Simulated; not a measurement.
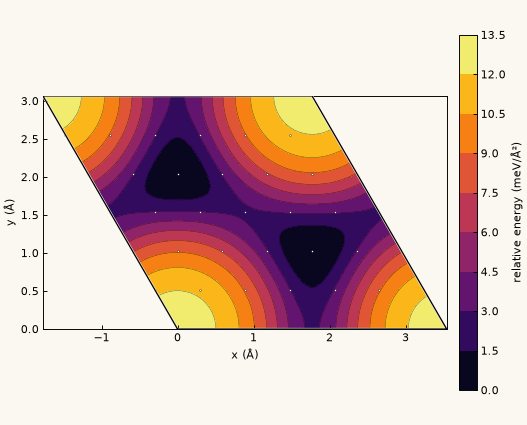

A bilayer of two PtS₂ sheets (1T type), the upper one turned by 180 degrees about the normal (6 atoms in the cell). The upper layer of a bilayer is slid over the lower one; relaxed at each slide: the heights of all atoms; the origin of the map has S4 above S3. Places are given modulo a cell vector. The map is drawn in real space over the plane of the slide. The scan uses a 6 × 6 grid; 7 points were computed and 29 follow by symmetry. All energies are given in meV/Å² relative to the lowest grid point. The calculation used DFT PBE+D3(BJ), scalar-relativistic, plane waves, PAW. Settings: cutoff 420 eV, k-mesh 9×9×1, gaussian smearing 0.05 eV, no spin polarisation.

The picture shows filled contours, dots at the grid points, the outline of one cell of the plane. Between grid points the surface is interpolated.

The lowest grid point is at (2/6, 4/6) of the cell vectors; the map holds 2 wells of about this depth. The highest grid point, (0/6, 0/6) of the cell vectors, lies 12.9 meV/Å² above the lowest. On the interpolated surface the easiest way out of the lowest well to a well of about the same depth near (4/6, 2/6) of the cell vectors passes a barrier of about 2.8 meV/Å². Facing atoms of the upper layer at the lowest point: S above S of a deeper plane, the Pt behind them above S; at the highest: S above S, the Pt behind them above Pt. The relaxed distance between the facing planes is 2.68 Å at the lowest and 3.53 Å at the highest point.

The upper layer is now not turned; all else is set up alike.

### What will the new map look like?

The lowest place stays at (2/6, 4/6) of the cell vectors. The span from the lowest to the highest grid point grows from 12.9 to 16.1 meV/Å². The easiest pass out of the lowest well goes from about 2.8 to about 7.8 meV/Å² on the interpolated surfaces. Higher wells of the new map: (4/6, 2/6) of the cell vectors, 7.1 meV/Å² up (that grid point lay 0.0 meV/Å² up before). In the new map: facing atoms of the upper layer at the lowest point: S above S of a deeper plane, the Pt behind them above Pt; at the highest: S above S, the Pt behind them above S. The relaxed distance between the facing planes is 2.36 Å at the lowest and 3.50 Å at the highest point.

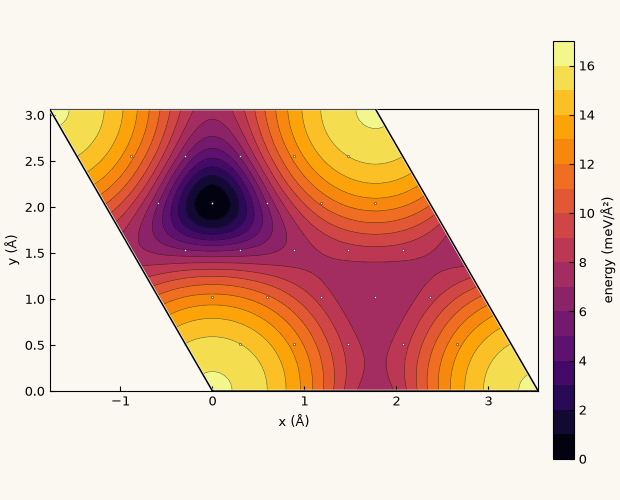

The map after the change, on a colour scale of its own. In the figure: filled contours, dots at the grid points, the outline of one cell of the plane. Between grid points the surface is interpolated.

Run times: of two timed runs behind this (inputs of 6 atoms), the shorter took 8.1 min of wall time and the longer 22 min, on one thread of Arm Neoverse V1 or Intel Xeon Platinum 8488C (Sapphire Rapids). Launch command: `dft run input.yaml --threads 1 --pin off --max-ram 3072MiB --backend cpu --events-out ev --progress --plain --runs-dir out`. The hosts were shared, and the program was a development build.
